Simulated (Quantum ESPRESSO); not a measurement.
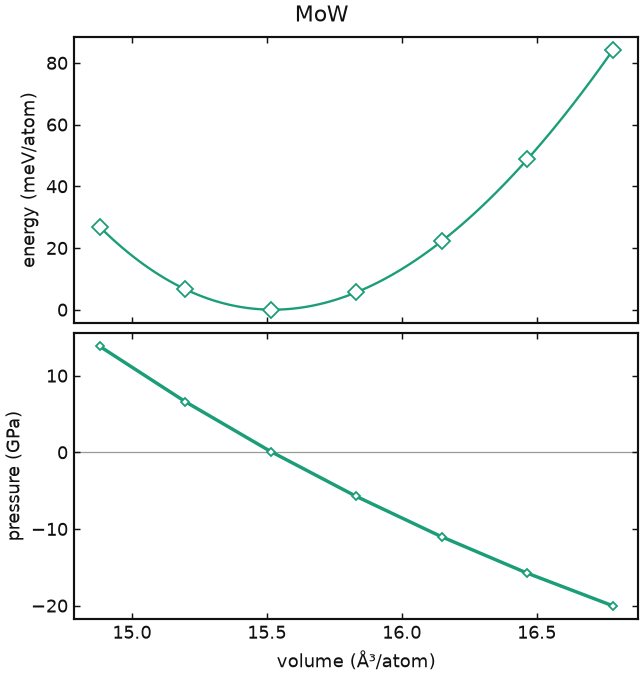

Energy and pressure against volume for MoW, space group Cmmm (No. 65).

A third-order Birch–Murnaghan fit gives V0 = 15.52 Å³/atom, B0 = 302 GPa and B′ = 4.2. The energy is 26.72 meV/atom at volume 14.88 Å³/atom and 84.02 meV/atom at 16.78 Å³/atom; the lowest computed point is at volume 15.51 Å³/atom (0.00 meV/atom), in a single well. The pressure falls from 13.81 GPa at volume 14.88 Å³/atom to −20.01 GPa at 16.78 Å³/atom, and changes sign near 15.52 Å³/atom.

Computed with Quantum ESPRESSO 7.5: plane-wave DFT, no spin polarisation; energies at scaled volumes of the given cell, shape and fractions fixed, counted from the fit's minimum, third-order Birch-Murnaghan fit. Level: PBEsol.

- k mesh: 10×10×6
- occupations: Fermi–Dirac
- smearing width: 0.05 eV
- potentials: GBRV 1.5 PBEsol
- wave cutoff: 761.9 eV
- density cutoff: 6095 eV

Cell as given: a = 2.736 Å, b = 2.736 Å, c = 4.487 Å, α = 90.00°, β = 90.00°, γ = 109.49°; 2 atoms.

Note: the atomic fractions, and in a volume scan the shape, are frozen while scaling, which makes layered, chain and framework solids too stiff.

Input file:
```
&CONTROL
  calculation = 'scf'
  prefix = 'pwscf'
  outdir = './tmp'
  pseudo_dir = './pseudo'
  tprnfor = .true.
  tstress = .true.
  disk_io = 'nowf'
/
&SYSTEM
  ibrav = 0
  nat = 2
  ntyp = 2
  ecutwfc = 56
  ecutrho = 448
  nbnd = 21
  occupations = 'smearing'
  smearing = 'fd'
  degauss = 0.00367493
/
&ELECTRONS
  conv_thr = 4d-10
  electron_maxstep = 120
  mixing_beta = 0.5
/
ATOMIC_SPECIES
W    183.8400 w_pbesol_v1.2.uspp.F.UPF
Mo    95.9500 mo_pbesol_v1.uspp.F.UPF
CELL_PARAMETERS angstrom
   1.5792827000   -2.2342993900    0.0000000000
   1.5792827000    2.2342993900    0.0000000000
   0.0000000000    0.0000000000    4.4865940400
ATOMIC_POSITIONS crystal
W      0.5000000000    0.5000000000    0.5000000000
Mo     0.0000000000    0.0000000000    0.0000000000
K_POINTS automatic
10 10 6 0 0 0
```

Command:
```bash
OMP_NUM_THREADS=1 mpirun -n 2 pw.x -nk 2 -in pw.in > pw.out
```

The PBEsol equation of state behind this (2 atoms in its input) took 3.6 min of wall time on 2 MPI ranks of Arm Neoverse V2. The host was shared with other jobs.
